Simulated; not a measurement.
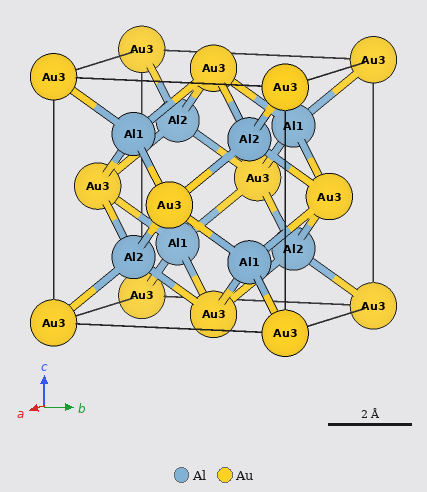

Fig. 1: The structure as given in the input (ball-and-stick view of the cell 4 times as large as that of the calculation, set on its symmetry axes, seen slightly off an axis; atoms are numbered from 1 in the order of the input). Near neighbours in the crystal (not all of them lie inside the picture): Al has 4 Au at 2.60 Å; Au has 8 Al at 2.60 Å.

## Al$_{2}$Au: a changed input and its effect

System: Al$_{2}$Au (Fm-3m, 3 atoms in the cell).
Method of run 1: DFT, PBEsol, plane waves, PAW, Ueff = 6 eV on Au d, no spin polarisation.

The structure derives from an entry of the Crystallography Open Database. Text and figures count atoms from 1; the logs count them from 0 in places.

### Input file, run 1
```yaml
crystal:
  lattice:
    - [0.0, 3.0, 3.0]
    - [3.0, 0.0, 3.0]
    - [3.0, 3.0, 0.0]
  atoms:
    - { symbol: Al, position: [0.25, 0.25, 0.25] }
    - { symbol: Al, position: [0.75, 0.75, 0.75] }
    - { symbol: Au, position: [0.0, 0.0, 0.0] }
kpoints:
  mp_grid: { grid: [10, 10, 10] }
scf:
  occupations: { method: fermi_dirac, width: 0.1 }
hamiltonian:
  xc: pbesol
  pseudopotentials: { kind: paw }
  hubbard: { sites: [{ species: Au, l: d, u_eff: 6.0 }], double_counting: fll }
relax:
  f_tol: 0.002
  max_steps: 80
  cell: {}
output:
  forces: true
  stress: true
  write_density: true
  write_potential: true
  elf: true
  volumetric_format: npy
```

Command:
```bash
dft run input.yaml --threads 2 --pin off --max-ram 5120MiB --backend cpu --events-out ev --progress --plain --runs-dir out
```

Hardware: 2 threads of Arm Neoverse V2, 24 GiB of memory available, shared host.

### Output, shortened to warnings, some set-up lines, iterations and results (run 1)
```
Basis set: ecut = 420 eV, 1067 PW (Γ), exchange–correlation on 60×60×60 points (8 copies of the dense FFT grid, shifted against one another)
Symmetry: 48 space group operations
k-points: 47 of 1000
Initial density: superposition of atomic densities (chi_scale 0.1, normalization cell, long waves kept (reshape's long-wave potential 0.00 eV rms))
[...]
SCF iter   1: F=—  HF=-14057.678078 eV  |F-HF|=—  |Δ(HF+E_count)|=         —  Δρ=8.91e-2  dr2=5.31e0  ethr=3.10e-3  ⟨swp⟩=5.3  Hψ=3883  notcnv=0
SCF iter   2: F=—  HF=-14056.427849 eV  |F-HF|=—  |Δ(HF+E_count)|=    1.25e0  Δρ=3.10e-2  dr2=4.70e-1  ethr=3.10e-3  ⟨swp⟩=2.0  Hψ=1927  notcnv=0  defer=2
SCF iter   3: F=—  HF=-14056.307812 eV  |F-HF|=—  |Δ(HF+E_count)|=   1.20e-1  Δρ=1.11e-2  dr2=3.64e-2  ethr=1.88e-3  ⟨swp⟩=2.6  Hψ=1600  notcnv=0  defer=3
SCF iter   4: F=—  HF=-14056.305424 eV  |F-HF|=—  |Δ(HF+E_count)|=   2.39e-3  Δρ=1.66e-3  dr2=1.80e-3  ethr=1.46e-4  ⟨swp⟩=3.0  Hψ=1349  notcnv=0  defer=3
SCF iter   5: F=—  HF=-14056.305006 eV  |F-HF|=—  |Δ(HF+E_count)|=   4.19e-4  Δρ=4.65e-4  dr2=1.14e-4  ethr=7.22e-6  ⟨swp⟩=2.0  Hψ=1112  notcnv=0  defer=3
[... 21 lines ...]
SCF iter   4: F=—  HF=-14056.309446 eV  |F-HF|=—  |Δ(HF+E_count)|=   1.08e-9  Δρ=1.44e-6  dr2=1.99e-9  ethr=2.02e-11  ⟨swp⟩=1.3  Hψ=829  notcnv=0
SCF iter   5: F=—  HF=-14056.309446 eV  |F-HF|=—  |Δ(HF+E_count)|=  9.20e-10  Δρ=2.86e-7  dr2=5.48e-11  ethr=7.94e-12  ⟨swp⟩=2.0  Hψ=1127  notcnv=0
SCF iter   6: F=-14056.309446 eV  HF=-14056.309446 eV  |F-HF|=0.00e0  |Δ(HF+E_count)|=  3.27e-11  Δρ=4.48e-8  dr2=1.00e-12  ethr=1.00e-12  ⟨swp⟩=5.3  Hψ=3161  notcnv=0
SCF 4 converged in 6 iterations: F = -14056.309446 eV  dr2 = 1.00e-12
relax step   4: F+E_penalty+E_count = -14056.30944567 eV  Δ(F+E_penalty+E_count) = -2.661e-4 eV  max|allowed force component| = 5.243e-17 eV/Å  Δτ_max = 0.0000 Å  P = -0.008 …
basis re-selected at this cell: Δ(F+E_penalty+E_count) = -2.661e-4 eV, ΔP = +0.005 GPa vs the last step (what re-selecting the basis moved, of the pressure what is left beyond the Pulay correction that the steps carried, after the strain that the cell walked since its last selection, with what the …
SCF converged after 6 iterations
Free energy (F): -14056.309446 eV
Harris-Foulkes:  -14056.309446 eV  (|F-HF|=0.00e0)
Internal energy: -14056.284713 eV  (E = F + TS)
E sigma→0 (E₀):  -14056.297079 eV
Entropy (-TS):   -0.024732 eV (-8.244 meV/atom)
Fermi energy:    10.849088 eV
--- Per-component energies (eV) ---
  E_band       = -395.502855
  E_kinetic    = 652.792877
  E_local      = -3003.955112  (includes V_loc(G=0)·N_el)
  E_nonlocal   = 93.772353
  E_hartree    = 1296.493782
  E_xc         = -307.161063
  E_vxc        = -335.424871  (∫ρ·V_xc dr)
  E_hubbard    = 1.087217  (on-site DFT+U / exact-exchange correction)
  E_vhub       = -26.687043  (the Hubbard potential's part of the band-sum identity)
  E_paw        = -10473.679562  (= ΣΔE_a)
  E_vpaw       = -368.989962  (= ΣTr[D̂ρ^β])
  E_aug_tail   = 0.001384  (compensation charges beyond the density's cutoff)
  E_ewald      = -2315.984348
  E_core_change = 0.347757  (= ΣΔE_core)
  E_smearing   = -0.024732  (= −TS)
  E_closure    = 0.000000  (closes the sum)
  Σ components = -14056.309446   (vs F -14056.309446, Δ=0.00e0)
--- Forces (eV/Å), atoms counted from 1 ---
  atom   1  Al     0.00000000     0.00000000     0.00000000
  atom   2  Al    -0.00000000    -0.00000000    -0.00000000
  atom   3  Au    -0.00000000    -0.00000000     0.00000000
  max |Σ_I F_I| component: 9.25e-18 eV/Å
--- Stress (GPa, compression-positive) ---
       -0.008301       0.000000       0.000000
        0.000000      -0.008301       0.000000
        0.000000       0.000000      -0.008301
  P = ⅓ Tr σ = -0.0083 GPa (-0.083 kbar)
Occupation matrices written to [file]
--- Relaxed structure (3 steps of the walk, 3 accepted, 1 SCFs on fresh bases) ---
  F+E_penalty+E_count = -14056.30944567 eV   max|allowed force component| = 5.243e-17 eV/Å   (the final SCF, on the basis selected at the relaxed cell)
  cell:  # Å, volume = 54.8509 Å³
    - [-9.55382256167923e-35, 3.0156756468354406, 3.0156756468354406]
    - [3.0156756468354406, 1.9107645123358494e-35, 3.0156756468354406]
[...]
```

For run 2 the input was changed thus:
```diff
-  hubbard: { sites: [{ species: Au, l: d, u_eff: 6.0 }], double_counting: fll }
-  write_density: true
-  write_potential: true
-  elf: true
-  volumetric_format: npy
```

What does this change do to the results?

The total energies belong to different models, so their difference says nothing on which is more stable or more accurate. The volume per atom goes from 18.28 to 18.04 Å³. The SCF takes 17 iterations over all geometry steps against 23. On the same kind of shared host run 2 took about 0.56 times as long. The two runs start from different initial densities, which also moves the count.

### Output, shortened to warnings, some set-up lines, iterations and results (run 2)
```
Basis set: ecut = 420 eV, 1067 PW (Γ), exchange–correlation on 60×60×60 points (8 copies of the dense FFT grid, shifted against one another)
Symmetry: 48 space group operations
k-points: 47 of 1000
Initial density: superposition of atomic densities (neutral atoms: chi_scale 0, normalization atom), corrected by the library's trained network
[...]
SCF iter   1: F=—  HF=-14057.561715 eV  |F-HF|=—  |Δ(HF+E_count)|=         —  Δρ=2.35e-3  dr2=2.57e-3  ethr=1.77e-3  ⟨swp⟩=5.2  Hψ=4004  notcnv=0
SCF iter   2: F=—  HF=-14057.562282 eV  |F-HF|=—  |Δ(HF+E_count)|=   5.68e-4  Δρ=1.48e-3  dr2=1.28e-3  ethr=1.03e-5  ⟨swp⟩=2.0  Hψ=1376  notcnv=0
SCF iter   3: F=—  HF=-14057.562612 eV  |F-HF|=—  |Δ(HF+E_count)|=   3.30e-4  Δρ=5.57e-4  dr2=2.49e-4  ethr=5.13e-6  ⟨swp⟩=1.0  Hψ=800  notcnv=0
SCF iter   4: F=—  HF=-14057.562657 eV  |F-HF|=—  |Δ(HF+E_count)|=   4.52e-5  Δρ=1.97e-4  dr2=3.00e-5  ethr=9.98e-7  ⟨swp⟩=1.8  Hψ=1079  notcnv=0
SCF iter   5: F=—  HF=-14057.562642 eV  |F-HF|=—  |Δ(HF+E_count)|=   1.52e-5  Δρ=5.32e-5  dr2=2.00e-6  ethr=1.20e-7  ⟨swp⟩=2.1  Hψ=1096  notcnv=0
[... 15 lines ...]
SCF iter   1: F=—  HF=-14057.562726 eV  |F-HF|=—  |Δ(HF+E_count)|=         —  Δρ=2.97e-6  dr2=1.20e-9  ethr=1.89e-8  ⟨swp⟩=3.6  Hψ=6345  notcnv=0
SCF iter   2: F=—  HF=-14057.562713 eV  |F-HF|=—  |Δ(HF+E_count)|=   1.29e-5  Δρ=1.52e-6  dr2=3.06e-10  ethr=4.80e-12  ⟨swp⟩=2.9  Hψ=1644  notcnv=0
SCF iter   3: F=-14057.562713 eV  HF=-14057.562713 eV  |F-HF|=3.64e-12  |Δ(HF+E_count)|=  9.28e-11  Δρ=3.16e-7  dr2=2.95e-11  ethr=1.00e-12  ⟨swp⟩=4.6  Hψ=3644  notcnv=0
SCF 4 converged in 3 iterations: F = -14057.562713 eV  dr2 = 2.95e-11
relax step   4: F+E_penalty+E_count = -14057.56271287 eV  Δ(F+E_penalty+E_count) = -2.575e-5 eV  max|allowed force component| = 2.621e-17 eV/Å  Δτ_max = 0.0000 Å  P = +0.000 …
basis re-selected at this cell: Δ(F+E_penalty+E_count) = -2.575e-5 eV, ΔP = +0.001 GPa vs the last step (what re-selecting the basis moved, of the pressure what is left beyond the Pulay correction that the steps carried, after the strain that the cell walked since its last selection, with what the …
SCF converged after 3 iterations
Free energy (F): -14057.562713 eV
Harris-Foulkes:  -14057.562713 eV  (|F-HF|=3.64e-12)
Internal energy: -14057.534800 eV  (E = F + TS)
E sigma→0 (E₀):  -14057.548757 eV
Entropy (-TS):   -0.027912 eV (-9.304 meV/atom)
Fermi energy:    11.116602 eV
--- Per-component energies (eV) ---
  E_band       = -377.804110
  E_kinetic    = 650.337759
  E_local      = -2970.564779  (includes V_loc(G=0)·N_el)
  E_nonlocal   = 91.956999
  E_hartree    = 1276.464733
  E_xc         = -307.341680
  E_vxc        = -335.654065  (∫ρ·V_xc dr)
  E_paw        = -10472.178175  (= ΣΔE_a)
  E_vpaw       = -366.810681  (= ΣTr[D̂ρ^β])
  E_aug_tail   = 0.001362  (compensation charges beyond the density's cutoff)
  E_ewald      = -2326.558775
  E_core_change = 0.347757  (= ΣΔE_core)
  E_smearing   = -0.027912  (= −TS)
  E_closure    = 0.000000  (closes the sum)
  Σ components = -14057.562713   (vs F -14057.562713, Δ=0.00e0)
--- Forces (eV/Å), atoms counted from 1 ---
  atom   1  Al    -0.00000000    -0.00000000     0.00000000
  atom   2  Al     0.00000000     0.00000000    -0.00000000
  atom   3  Au    -0.00000000     0.00000000     0.00000000
  max |Σ_I F_I| component: 1.85e-17 eV/Å
--- Stress (GPa, compression-positive) ---
        0.000209       0.000000       0.000000
        0.000000       0.000209       0.000000
        0.000000      -0.000000       0.000209
  P = ⅓ Tr σ = 0.0002 GPa (0.002 kbar)
--- Relaxed structure (3 steps of the walk, 3 accepted, 1 SCFs on fresh bases) ---
  F+E_penalty+E_count = -14057.56271287 eV   max|allowed force component| = 2.621e-17 eV/Å   (the final SCF, on the basis selected at the relaxed cell)
  cell:  # Å, volume = 54.1064 Å³
    - [-4.6176809048116287e-35, 3.0019691181646717, 3.0019691181646717]
    - [3.0019691181646717, 1.7196880611022617e-34, 3.0019691181646717]
    - [3.0019691181646717, 3.0019691181646717, -3.025377144531757e-35]
  atoms:
    - { symbol: Al, position: [0.25, 0.25, 0.25] }
    - { symbol: Al, position: [0.75, 0.75, 0.75] }
[...]
```

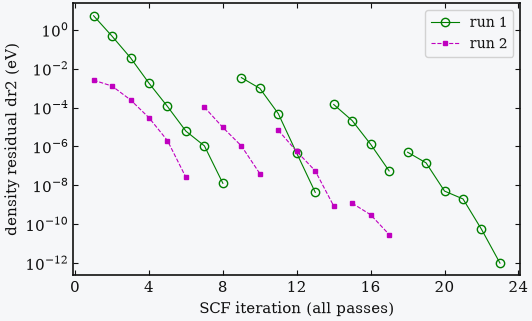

Fig. 2: Convergence of the two runs: density residual dr2 against the SCF iteration. A break in a curve parts two SCF passes. Run 1 takes 23 iterations in all, and run 2 takes 17.

### The two runs side by side

```csv
quantity,run 1,run 2
outcome,converged,converged
free energy per atom (eV),−4685.4365,−4685.8542
"energy per atom, smearing taken to zero (eV)",−4685.4324,−4685.8496
pressure (GPa),−0.01,0.00
volume per atom (Å³),18.28,18.04
largest force (eV/Å),0.000,0.000
SCF iterations,23,17
irreducible k-points,47,47
wall time (shared host),5.3 s,3 s
```

For both runs: Spin–orbit coupling is left out, which matters for Au.
